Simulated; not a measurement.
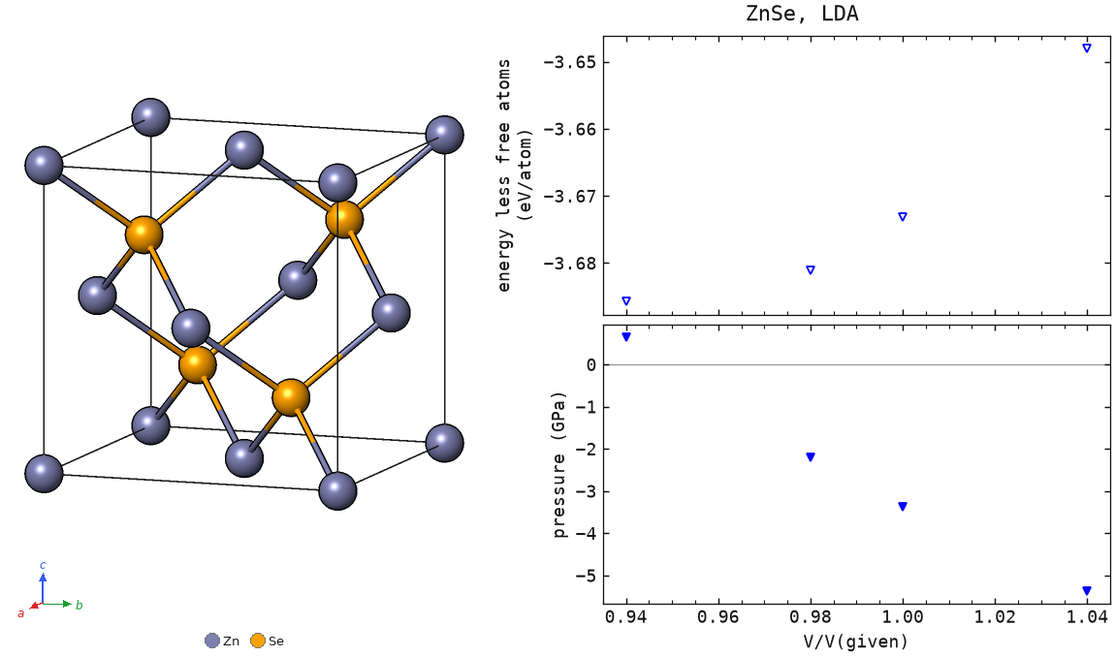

The picture above shows the energy less free atoms and pressure against V/V(given) for ZnSe, space group F-43m (No. 216). The conventional cell is drawn beside the plot.

Cell as given: a = 4.008 Å, b = 4.008 Å, c = 4.008 Å, α = 60.00°, β = 60.00°, γ = 60.00°; 2 atoms.

Computed with an electronic-structure code: periodic Kohn-Sham DFT of a crystal at fixed atoms, scaled to the stated factor times the given cell; pressure positive in compression, energy less spherical unpolarised free atoms. Level: LDA.

```tsv
setting	value
method	all-electron LAPW
relativity	scalar
k mesh	8×8×8
occupations	Fermi–Dirac
smearing width	0.03 eV
basis error target	0.25 (meV/atom)
nucleus	Gaussian
```

V(given) is 22.76 Å³/atom.

The point at V/V(given) 1.01 is left out of the plot. What does the calculation give there?

| V/V(given) | energy less free atoms (eV/atom) | pressure (GPa) |
| --- | --- | --- |
| 1.01 | −3.6679 | −3.918 |

Timing: 5 timed runs behind this (inputs of 2 atoms) took 16 to 19 s of wall time each (median 19 s), on one thread of Intel Xeon 6975P-C (Granite Rapids) or Intel Xeon Platinum 8488C (Sapphire Rapids). The hosts were shared with other jobs. The program was a development build.
